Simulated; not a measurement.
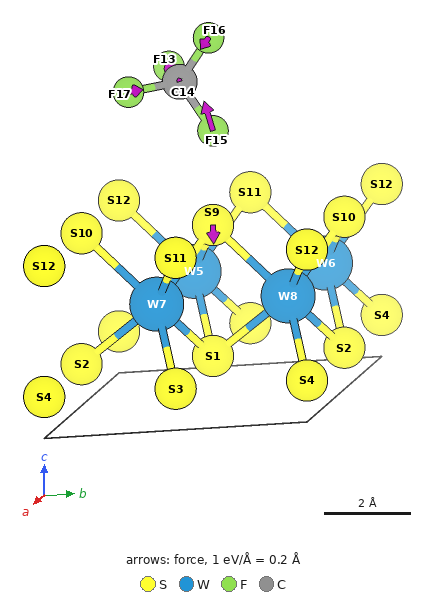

Starting geometry of a slab of composition W$_{4}$CS$_{8}$F$_{4}$ (cut from the R3m phase) with the computed forces as purple arrows. The picture is a ball-and-stick view of the cell of the calculation, outlined in the plane, without the vacuum (origin shifted), seen slightly off an axis.

Case: 1 CF4 a cell, upright, over a top S site. The slab is the (0 0 1) face of WS2 with CF4 on it. 4 atoms are held fixed.

Theory: DFT PBE+D3(BJ), scalar-relativistic, plane waves, PAW. (plane-wave cutoff 420 eV; k-point mesh 3 × 3 × 1; occupations gaussian; smearing width 0.05 eV; no spin polarisation; dipole correction; atoms relaxed in a fixed cell; force threshold 0.04 eV/Å; at most 100 steps)

What follows when this structure is relaxed?

Answer. It isn't relaxed: the largest force vector, on F15, is 3.74 eV/Å. The final displacements follow the starting forces only in part (cosine between the two patterns 0.40). F15 moves most: 1.46 Å at 39° to the normal (+c side). By element the largest moves are F 1.46 Å, C 0.55 Å, S 0.01 Å. W stays in place. The cell doesn't change. Among the contacts that change: C14–F15 1.382 → 1.337 Å. The energy falls by 0.906 eV per cell of the calculation in 14 accepted moves (15 points after the start). The largest force component goes from 3.6 to 0.015 eV/Å. 1 step only repeated the SCF at the same geometry.

Limits of the set-up: the periodic images lie only 6.3 Å apart, so the values are limited by the cell's size.

The PBE+D3(BJ) relaxation behind this (17 atoms in its input) took 7 min of wall time on 2 threads of Arm Neoverse V1, with a peak memory of 1.2 GiB. Command: `dft run input.yaml --threads 2 --pin off --max-ram 6144MiB --backend cpu --events-out ev --progress --plain --runs-dir out`. The host was shared, and the program was a development build.
